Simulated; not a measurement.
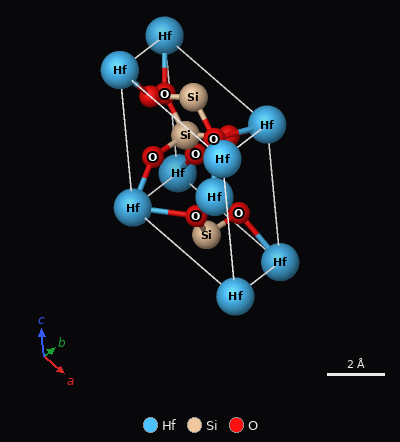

**Figure 1.** The starting structure (ball-and-stick view of the cell of the calculation, seen slightly off an axis). An atom can appear more than once, as a periodic image.

Run report: HfSiO4, geometry relaxation (part 1 of 3)

The run: geometry relaxation of HfSiO4 (12 atoms in the cell). Method and program: DFT, r2SCAN, plane waves, PAW, no spin polarisation.

The structure derives from a Materials Project entry. The geometry comes from this level: PBE.

### The program's output
```
Engine: dft, x86_64-unknown-linux-gnu
Pseudopotentials: kind: paw
Pseudopotential: Hf, paw, valence charge 26, recommended cutoff 500 eV (meta_gga), Hf.paw
Pseudopotential: Si, paw, valence charge 4, recommended cutoff 500 eV (meta_gga), Si.paw
Pseudopotential: O, paw, valence charge 6, recommended cutoff 500 eV (meta_gga), O.paw
Functional definition: r2SCAN
  parameter k0 = 0.174
  parameter k1 = 0.065
  parameter a1 = 4.9479
  exchange = r2scan_x(k0 = k0, k1 = k1, a1 = a1)
  correlation = r2scan_c
Crystal: 12 atoms, lattice volume = 132.798 Å³
Basis set: ecut = 500 eV, 3347 PW (Γ), exchange–correlation on 180×180×180 points (64 copies of the dense FFT grid, shifted against one another)
Bands: 66, of which v1, the nominal top of the filled ones, is band 54 counted from 1 (53 counted from 0)
Symmetry: 16 space group operations
Space group: I41/amd (ITA 141), of the structure as read, at distance tolerance 5.1e-5 Å
k-points: 30 of 216
Non-local potential: Hf, projectors of the file, l = 0: 3, l = 1: 2, l = 2: 2, l = 3: 3
Non-local potential: Si, projectors of the file, l = 0: 2, l = 1: 2, l = 2: 2
Non-local potential: O, projectors of the file, l = 0: 2, l = 1: 2, l = 2: 1
PAW form: soft (Blöchl's): semilocal exchange-correlation on the pseudo side does not see the compensation charge
PAW frozen core: Hf, regenerated for the run's functional (the file was generated under x = pbe(κ = 0.804, μ = 0.2195149727645171), c = pbe(β = 0.06672455060314922))
PAW frozen core: Si, regenerated for the run's functional (the file was generated under x = pbe(κ = 0.804, μ = 0.2195149727645171), c = pbe(β = 0.06672455060314922))
PAW frozen core: O, regenerated for the run's functional (the file was generated under x = pbe(κ = 0.804, μ = 0.2195149727645171), c = pbe(β = 0.06672455060314922))
PAW one-centre angular grid: Hf, 974 points (default); XC on 160 Gauss nodes
PAW one-centre angular grid: Si, 302 points (default); XC on 160 Gauss nodes
PAW one-centre angular grid: O, 302 points (default); XC on 160 Gauss nodes
Initial density: superposition of atomic densities (neutral atoms: chi_scale 0, normalization atom), corrected by the library's trained network
Initial wavefunctions: pseudopotential atomic-orbital guess
Functional: x = r2scan, c = r2scan; τ floored in thin density (d = 2e-4 eV/Å³)
SCF iter   1: F=—  HF=-37313.200898 eV  |F-HF|=—  |Δ(HF+E_count)|=         —  Δρ=9.39e-3  dr2=1.02e-1  dr2_τ=9.25e-1  ethr=1.77e-3  ⟨swp⟩=6.1  Hψ=7966  notcnv=0  defer=1
preconditioner: auto → Resta (q_TF=auto, 2.636 Å⁻¹)  ε∞=4.1  [insulator: Δε(μ)=6.006 eV  Ē_g=18.549 eV  σ=0.020 eV  W_gap=1.00  n_scr=42 (ndim 8)  ℏωp=32.9 eV  f_vac=0.051  D(μ)=0.00/eV (n_scr^D=0)  ε∞_Penn≈4.1]
SCF iter   2: F=—  HF=-37313.465008 eV  |F-HF|=—  |Δ(HF+E_count)|=   2.64e-1  Δρ=5.45e-3  dr2=2.85e-2  dr2_τ=3.49e-3  ethr=9.44e-5  ⟨swp⟩=3.0  Hψ=4180  notcnv=0  defer=180
SCF iter   3: F=—  HF=-37313.464478 eV  |F-HF|=—  |Δ(HF+E_count)|=   5.30e-4  Δρ=3.11e-3  dr2=6.39e-3  dr2_τ=9.90e-4  ethr=2.64e-5  ⟨swp⟩=2.0  Hψ=3121  notcnv=0  defer=180
SCF iter   4: F=—  HF=-37313.464787 eV  |F-HF|=—  |Δ(HF+E_count)|=   3.08e-4  Δρ=6.03e-4  dr2=4.93e-4  dr2_τ=1.16e-4  ethr=5.91e-6  ⟨swp⟩=2.0  Hψ=3120  notcnv=0  defer=180
SCF iter   5: F=—  HF=-37313.464305 eV  |F-HF|=—  |Δ(HF+E_count)|=   4.81e-4  Δρ=1.76e-4  dr2=2.48e-5  dr2_τ=3.26e-6  ethr=4.56e-7  ⟨swp⟩=2.0  Hψ=3320  notcnv=0  defer=180
SCF iter   6: F=—  HF=-37313.464597 eV  |F-HF|=—  |Δ(HF+E_count)|=   2.92e-4  Δρ=5.19e-5  dr2=3.05e-6  dr2_τ=3.00e-7  ethr=2.30e-8  ⟨swp⟩=2.0  Hψ=3360  notcnv=0  defer=180
SCF iter   7: F=—  HF=-37313.464597 eV  |F-HF|=—  |Δ(HF+E_count)|=   3.69e-7  Δρ=1.29e-5  dr2=2.47e-7  dr2_τ=1.55e-8  ethr=2.83e-9  ⟨swp⟩=2.0  Hψ=3176  notcnv=0  defer=180
SCF iter   8: F=-37313.464597 eV  HF=-37313.464597 eV  |F-HF|=1.23e-9  |Δ(HF+E_count)|=   1.00e-8  Δρ=1.75e-6  dr2=4.88e-9  dr2_τ=4.66e-10  ethr=9.26e-11  ⟨swp⟩=10.0  Hψ=14296  notcnv=0
SCF 1 converged in 8 iterations: F = -37313.464597 eV  dr2 = 4.88e-9
  greatest PAW one-centre occupation: 0.999 electrons in one spin orbital (limit 2), on the Hf atom at site 0 (counted from 0), in its partial waves of l = 3
relax step   1: F+E_penalty+E_count = -37313.46459703 eV  Δ(F+E_penalty+E_count) = +0.000e0 eV  max|allowed force component| = 2.172e-1 eV/Å  Δτ_max = 0.0000 Å  P = -6.280 GPa  Ω = 132.798 Å³  (8 SCF iters, dr2 threshold 1.00e-7 eV, accepted)
Crystal: 12 atoms, lattice volume = 129.465 Å³
Basis set: ecut = 500 eV, 3259 PW (Γ), exchange–correlation on 180×180×180 points (64 copies of the dense FFT grid, shifted against one another)
Initial density: handed on by an earlier stage of this run
Initial wavefunctions: those handed on with the density
iter 1 solved again at ethr=3.18e-5 eV; its pass at ethr=3.10e-3 eV (dr2=3.43e-2 eV) is discarded
SCF iter   1: F=—  HF=-37313.495106 eV  |F-HF|=—  |Δ(HF+E_count)|=         —  Δρ=3.95e-3  dr2=3.51e-2  dr2_τ=7.33e-2  ethr=3.18e-5  ⟨swp⟩=3.0  Hψ=8569  notcnv=0
preconditioner: auto → Resta (q_TF=auto, 2.647 Å⁻¹)  ε∞=4.2  [insulator: Δε(μ)=5.978 eV  Ē_g=18.601 eV  σ=0.020 eV  W_gap=1.00  n_scr=42 (ndim 8)  ℏωp=33.3 eV  f_vac=0.043  D(μ)=0.00/eV (n_scr^D=0)  ε∞_Penn≈4.2]
SCF iter   2: F=—  HF=-37313.524682 eV  |F-HF|=—  |Δ(HF+E_count)|=   2.96e-2  Δρ=1.97e-3  dr2=8.74e-3  dr2_τ=2.39e-4  ethr=3.18e-5  ⟨swp⟩=3.9  Hψ=4098  notcnv=0
SCF iter   3: F=—  HF=-37313.522677 eV  |F-HF|=—  |Δ(HF+E_count)|=   2.00e-3  Δρ=7.79e-4  dr2=1.02e-3  dr2_τ=7.16e-5  ethr=8.09e-6  ⟨swp⟩=2.2  Hψ=3487  notcnv=0
SCF iter   4: F=—  HF=-37313.522103 eV  |F-HF|=—  |Δ(HF+E_count)|=   5.75e-4  Δρ=3.61e-4  dr2=1.92e-4  dr2_τ=1.49e-5  ethr=9.47e-7  ⟨swp⟩=2.0  Hψ=3320  notcnv=0
SCF iter   5: F=—  HF=-37313.522119 eV  |F-HF|=—  |Δ(HF+E_count)|=   1.63e-5  Δρ=9.49e-5  dr2=1.49e-5  dr2_τ=1.83e-6  ethr=1.78e-7  ⟨swp⟩=2.0  Hψ=3422  notcnv=0
SCF iter   6: F=—  HF=-37313.522119 eV  |F-HF|=—  |Δ(HF+E_count)|=   2.34e-7  Δρ=8.45e-5  dr2=6.19e-6  dr2_τ=1.21e-6  ethr=1.38e-8  ⟨swp⟩=2.0  Hψ=3355  notcnv=0
SCF iter   7: F=-37313.522117 eV  HF=-37313.522117 eV  |F-HF|=3.73e-8  |Δ(HF+E_count)|=   1.53e-6  Δρ=1.60e-5  dr2=2.72e-7  dr2_τ=3.84e-8  ethr=1.11e-9  ⟨swp⟩=8.3  Hψ=16603  notcnv=0
SCF 2 converged in 7 iterations: F = -37313.522117 eV  dr2 = 2.72e-7
  greatest PAW one-centre occupation: 0.999 electrons in one spin orbital (limit 2), on the Hf atom at site 1 (counted from 0), in its partial waves of l = 3
relax step   2: F+E_penalty+E_count = -37313.52211740 eV  Δ(F+E_penalty+E_count) = -5.752e-2 eV  max|allowed force component| = 3.095e-1 eV/Å  Δτ_max = 0.0063 Å  P = -0.664 GPa  Ω = 129.465 Å³  energy of the carried Pulay correction = +1.677e-3 eV  (7 SCF iters, dr2 threshold 1.20e-6 eV, accepted)
Crystal: 12 atoms, lattice volume = 129.354 Å³
Basis set: ecut = 500 eV, 3255 PW (Γ), exchange–correlation on 180×180×180 points (64 copies of the dense FFT grid, shifted against one another)
iter 1 solved again at ethr=3.31e-6 eV; its pass at ethr=3.10e-3 eV (dr2=3.57e-3 eV) is discarded
SCF iter   1: F=—  HF=-37313.534954 eV  |F-HF|=—  |Δ(HF+E_count)|=         —  Δρ=1.67e-3  dr2=3.83e-3  dr2_τ=2.78e-2  ethr=3.31e-6  ⟨swp⟩=2.7  Hψ=7820  notcnv=0
preconditioner: auto → Resta (q_TF=auto, 2.647 Å⁻¹)  ε∞=4.2  [insulator: Δε(μ)=6.038 eV  Ē_g=18.590 eV  σ=0.020 eV  W_gap=1.00  n_scr=42 (ndim 8)  ℏωp=33.3 eV  f_vac=0.049  D(μ)=0.00/eV (n_scr^D=0)  ε∞_Penn≈4.2]
SCF iter   2: F=—  HF=-37313.535957 eV  |F-HF|=—  |Δ(HF+E_count)|=   1.00e-3  Δρ=7.20e-4  dr2=5.99e-4  dr2_τ=6.58e-5  ethr=3.31e-6  ⟨swp⟩=2.0  Hψ=3716  notcnv=0
SCF iter   3: F=—  HF=-37313.535865 eV  |F-HF|=—  |Δ(HF+E_count)|=   9.12e-5  Δρ=2.25e-4  dr2=4.94e-5  dr2_τ=1.02e-5  ethr=5.55e-7  ⟨swp⟩=2.0  Hψ=3120  notcnv=0
SCF iter   4: F=—  HF=-37313.535853 eV  |F-HF|=—  |Δ(HF+E_count)|=   1.22e-5  Δρ=7.13e-5  dr2=4.28e-6  dr2_τ=5.33e-7  ethr=4.57e-8  ⟨swp⟩=2.0  Hψ=3600  notcnv=0
SCF iter   5: F=-37313.535853 eV  HF=-37313.535853 eV  |F-HF|=7.99e-9  |Δ(HF+E_count)|=   2.83e-8  Δρ=3.21e-5  dr2=1.03e-6  dr2_τ=7.36e-8  ethr=1.11e-9  ⟨swp⟩=9.0  Hψ=15637  notcnv=0
SCF 3 converged in 5 iterations: F = -37313.535853 eV  dr2 = 1.03e-6
relax step   3: F+E_penalty+E_count = -37313.53585315 eV  Δ(F+E_penalty+E_count) = -1.374e-2 eV  max|allowed force component| = 4.717e-2 eV/Å  Δτ_max = 0.0085 Å  P = +0.032 GPa  Ω = 129.354 Å³  energy of the carried Pulay correction = +1.734e-3 eV  (5 SCF iters, dr2 threshold 1.20e-6 eV, accepted)
Crystal: 12 atoms, lattice volume = 129.369 Å³
iter 1 solved again at ethr=1.82e-8 eV; its pass at ethr=3.10e-3 eV (dr2=1.97e-5 eV) is discarded
SCF iter   1: F=—  HF=-37313.536471 eV  |F-HF|=—  |Δ(HF+E_count)|=         —  Δρ=1.89e-4  dr2=2.73e-5  dr2_τ=4.98e-4  ethr=1.82e-8  ⟨swp⟩=3.0  Hψ=9156  notcnv=0
preconditioner: auto → Resta (q_TF=auto, 2.647 Å⁻¹)  ε∞=4.2  [insulator: Δε(μ)=6.017 eV  Ē_g=18.586 eV  σ=0.020 eV  W_gap=1.00  n_scr=42 (ndim 8)  ℏωp=33.3 eV  f_vac=0.051  D(μ)=0.00/eV (n_scr^D=0)  ε∞_Penn≈4.2]
SCF iter   2: F=—  HF=-37313.536511 eV  |F-HF|=—  |Δ(HF+E_count)|=   4.00e-5  Δρ=1.10e-4  dr2=9.66e-6  dr2_τ=5.09e-7  ethr=1.82e-8  ⟨swp⟩=2.0  Hψ=3543  notcnv=0
SCF iter   3: F=—  HF=-37313.536511 eV  |F-HF|=—  |Δ(HF+E_count)|=   1.69e-7  Δρ=2.40e-5  dr2=3.52e-7  dr2_τ=1.34e-7  ethr=3.63e-10  ⟨swp⟩=9.3  Hψ=16912  notcnv=0
SCF iter   4: F=-37313.536511 eV  HF=-37313.536511 eV  |F-HF|=9.45e-8  |Δ(HF+E_count)|=   9.44e-8  Δρ=1.44e-5  dr2=1.02e-7  dr2_τ=2.37e-8  ethr=3.26e-10  ⟨swp⟩=9.0  Hψ=16322  notcnv=0
SCF 4 converged in 4 iterations: F = -37313.536511 eV  dr2 = 1.02e-7
relax step   4: F+E_penalty+E_count = -37313.53651132 eV  Δ(F+E_penalty+E_count) = -6.582e-4 eV  max|allowed force component| = 2.284e-2 eV/Å  Δτ_max = 0.0012 Å  P = -0.010 GPa  Ω = 129.369 Å³  energy of the carried Pulay correction = +1.726e-3 eV  (4 SCF iters, dr2 threshold 3.92e-7 eV, accepted)
Crystal: 12 atoms, lattice volume = 129.332 Å³
iter 1 solved again at ethr=7.07e-8 eV; its pass at ethr=3.10e-3 eV (dr2=7.63e-5 eV) is discarded
SCF iter   1: F=—  HF=-37313.536514 eV  |F-HF|=—  |Δ(HF+E_count)|=         —  Δρ=2.88e-4  dr2=8.40e-5  dr2_τ=1.89e-3  ethr=7.07e-8  ⟨swp⟩=2.0  Hψ=7439  notcnv=0
preconditioner: auto → Resta (q_TF=auto, 2.648 Å⁻¹)  ε∞=4.2  [insulator: Δε(μ)=6.013 eV  Ē_g=18.587 eV  σ=0.020 eV  W_gap=1.00  n_scr=42 (ndim 8)  ℏωp=33.3 eV  f_vac=0.050  D(μ)=0.00/eV (n_scr^D=0)  ε∞_Penn≈4.2]
SCF iter   2: F=—  HF=-37313.536557 eV  |F-HF|=—  |Δ(HF+E_count)|=   4.27e-5  Δρ=1.69e-4  dr2=3.27e-5  dr2_τ=1.80e-6  ethr=7.07e-8  ⟨swp⟩=2.0  Hψ=3360  notcnv=0
SCF iter   3: F=—  HF=-37313.536828 eV  |F-HF|=—  |Δ(HF+E_count)|=   2.70e-4  Δρ=5.08e-5  dr2=1.50e-6  dr2_τ=5.05e-7  ethr=3.03e-8  ⟨swp⟩=2.0  Hψ=3312  notcnv=0
SCF iter   4: F=—  HF=-37313.536828 eV  |F-HF|=—  |Δ(HF+E_count)|=   7.39e-7  Δρ=2.56e-5  dr2=3.52e-7  dr2_τ=5.15e-8  ethr=1.39e-9  ⟨swp⟩=2.2  Hψ=3196  notcnv=0
SCF iter   5: F=—  HF=-37313.536829 eV  |F-HF|=—  |Δ(HF+E_count)|=   2.30e-7  Δρ=1.15e-5  dr2=7.55e-8  dr2_τ=1.13e-8  ethr=3.25e-10  ⟨swp⟩=2.4  Hψ=3135  notcnv=0
SCF iter   6: F=-37313.536829 eV  HF=-37313.536829 eV  |F-HF|=1.11e-8  |Δ(HF+E_count)|=   5.21e-8  Δρ=2.62e-6  dr2=6.01e-9  dr2_τ=1.03e-9  ethr=6.07e-11  ⟨swp⟩=9.4  Hψ=16110  notcnv=0
SCF 5 converged in 6 iterations: F = -37313.536829 eV  dr2 = 6.01e-9
relax step   5: F+E_penalty+E_count = -37313.53682864 eV  Δ(F+E_penalty+E_count) = -3.173e-4 eV  max|allowed force component| = 5.889e-3 eV/Å  Δτ_max = 0.0023 Å  P = -0.005 GPa  Ω = 129.332 Å³  energy of the carried Pulay correction = +1.745e-3 eV  (6 SCF iters, dr2 threshold 6.56e-8 eV, accepted)
Crystal: 12 atoms, lattice volume = 129.338 Å³
iter 1 solved again at ethr=6.96e-9 eV; its pass at ethr=3.10e-3 eV (dr2=7.51e-6 eV) is discarded
SCF iter   1: F=—  HF=-37313.536857 eV  |F-HF|=—  |Δ(HF+E_count)|=         —  Δρ=8.11e-5  dr2=9.32e-6  dr2_τ=4.31e-5  ethr=6.96e-9  ⟨swp⟩=3.0  Hψ=8488  notcnv=0
preconditioner: auto → Resta (q_TF=auto, 2.648 Å⁻¹)  ε∞=4.2  [insulator: Δε(μ)=6.014 eV  Ē_g=18.587 eV  σ=0.020 eV  W_gap=1.00  n_scr=42 (ndim 8)  ℏωp=33.3 eV  f_vac=0.050  D(μ)=0.00/eV (n_scr^D=0)  ε∞_Penn≈4.2]
SCF iter   2: F=—  HF=-37313.536863 eV  |F-HF|=—  |Δ(HF+E_count)|=   6.32e-6  Δρ=4.37e-5  dr2=2.16e-6  dr2_τ=9.73e-8  ethr=6.96e-9  ⟨swp⟩=2.0  Hψ=3523  notcnv=0
SCF iter   3: F=—  HF=-37313.536863 eV  |F-HF|=—  |Δ(HF+E_count)|=   1.82e-7  Δρ=1.29e-5  dr2=1.57e-7  dr2_τ=3.22e-8  ethr=2.00e-9  ⟨swp⟩=2.0  Hψ=3120  notcnv=0
SCF iter   4: F=-37313.536863 eV  HF=-37313.536863 eV  |F-HF|=2.01e-8  |Δ(HF+E_count)|=   8.36e-8  Δρ=5.78e-6  dr2=2.47e-8  dr2_τ=2.36e-9  ethr=4.20e-11  ⟨swp⟩=9.6  Hψ=16737  notcnv=0
SCF 6 converged in 4 iterations: F = -37313.536863 eV  dr2 = 2.47e-8
relax step   6: F+E_penalty+E_count = -37313.53686322 eV  Δ(F+E_penalty+E_count) = -3.458e-5 eV  max|allowed force component| = 1.025e-4 eV/Å  Δτ_max = 0.0003 Å  P = +0.000 GPa  Ω = 129.338 Å³  energy of the carried Pulay correction = +1.742e-3 eV  (4 SCF iters, dr2 threshold 4.53e-8 eV, accepted)
Initial wavefunctions: pseudopotential atomic-orbital guess (no wavefunctions were taken with the density)
iter 1 solved again at ethr=2.05e-7 eV; its pass at ethr=3.10e-3 eV (dr2=2.21e-4 eV) is discarded
SCF iter   1: F=—  HF=-37313.534677 eV  |F-HF|=—  |Δ(HF+E_count)|=         —  Δρ=8.61e-5  dr2=9.39e-7  dr2_τ=3.81e-6  ethr=2.05e-7  ⟨swp⟩=3.2  Hψ=13665  notcnv=0
preconditioner: auto → Resta (q_TF=auto, 2.648 Å⁻¹)  ε∞=4.2  [insulator: Δε(μ)=6.013 eV  Ē_g=18.587 eV  σ=0.020 eV  W_gap=1.00  n_scr=42 (ndim 8)  ℏωp=33.3 eV  f_vac=0.051  D(μ)=0.00/eV (n_scr^D=0)  ε∞_Penn≈4.2]
SCF iter   2: F=—  HF=-37313.534951 eV  |F-HF|=—  |Δ(HF+E_count)|=   2.75e-4  Δρ=4.51e-5  dr2=2.64e-7  dr2_τ=3.07e-7  ethr=8.70e-10  ⟨swp⟩=2.0  Hψ=3599  notcnv=0
SCF iter   3: F=—  HF=-37313.534952 eV  |F-HF|=—  |Δ(HF+E_count)|=   5.37e-7  Δρ=6.43e-6  dr2=8.83e-9  dr2_τ=8.19e-9  ethr=2.45e-10  ⟨swp⟩=2.0  Hψ=3360  notcnv=0
SCF iter   4: F=—  HF=-37313.534952 eV  |F-HF|=—  |Δ(HF+E_count)|=   7.77e-9  Δρ=1.20e-6  dr2=1.40e-9  dr2_τ=3.12e-10  ethr=8.17e-12  ⟨swp⟩=2.0  Hψ=3596  notcnv=0
SCF iter   5: F=—  HF=-37313.534952 eV  |F-HF|=—  |Δ(HF+E_count)|=  3.20e-10  Δρ=5.79e-7  dr2=3.83e-10  dr2_τ=2.54e-11  ethr=1.30e-12  ⟨swp⟩=2.7  Hψ=3589  notcnv=0
SCF iter   6: F=-37313.534952 eV  HF=-37313.534952 eV  |F-HF|=0.00e0  |Δ(HF+E_count)|=  2.33e-10  Δρ=1.50e-7  dr2=1.31e-11  dr2_τ=6.03e-12  ethr=1.00e-12  ⟨swp⟩=6.5  Hψ=9696  notcnv=0
SCF 7 converged in 6 iterations: F = -37313.534952 eV  dr2 = 1.31e-11
relax step   7: F+E_penalty+E_count = -37313.53495167 eV  Δ(F+E_penalty+E_count) = +1.912e-3 eV  max|allowed force component| = 2.391e-4 eV/Å  Δτ_max = 0.0000 Å  P = +0.017 GPa  Ω = 129.338 Å³  stress off target by 1.80e-2 GPa  SCF on the basis re-selected at this cell (its energy is not comparable with the rows above)  (6 SCF iters)
```

The r2SCAN relaxation behind this (12 atoms in its input) took 30 s (wall time) on one NVIDIA H100 GPU, with 2 threads of AMD EPYC 7R13 (Zen 3). The host was shared with other jobs. The program was a development build.
